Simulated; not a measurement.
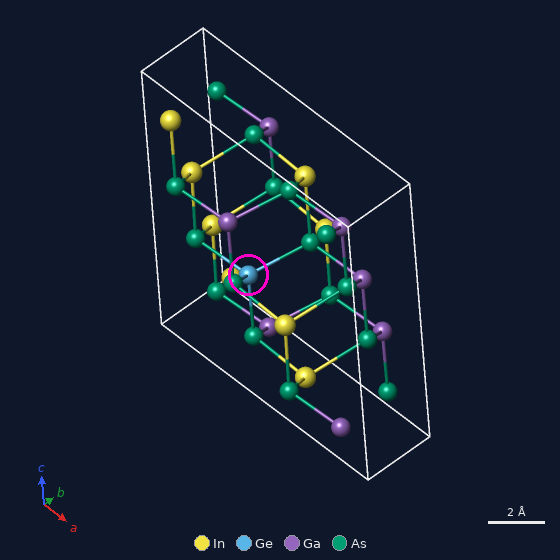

The figure gives a ball-and-stick picture of the atoms, viewed slightly off an axis. The wireframe shows the supercell. The host is InGaAs2, in a cell of 32 sites, and the cell is neutral. A ring marks the defect's site.

> What kind of defect was put in?

Germanium on a gallium site (a substitutional impurity). It is bonded to four As in a tetrahedral arrangement at about 2.6 Å.

The atoms were relaxed in the host's cell with the program, DFT PBE, scalar-relativistic, plane waves, PAW.

The PBE relaxation behind this (32 atoms in its input) took 4.1 min of wall time on 4 threads of Arm Neoverse V1, with a peak memory of 4.6 GiB. The machine was shared, so the time is rough. The program was a development build.
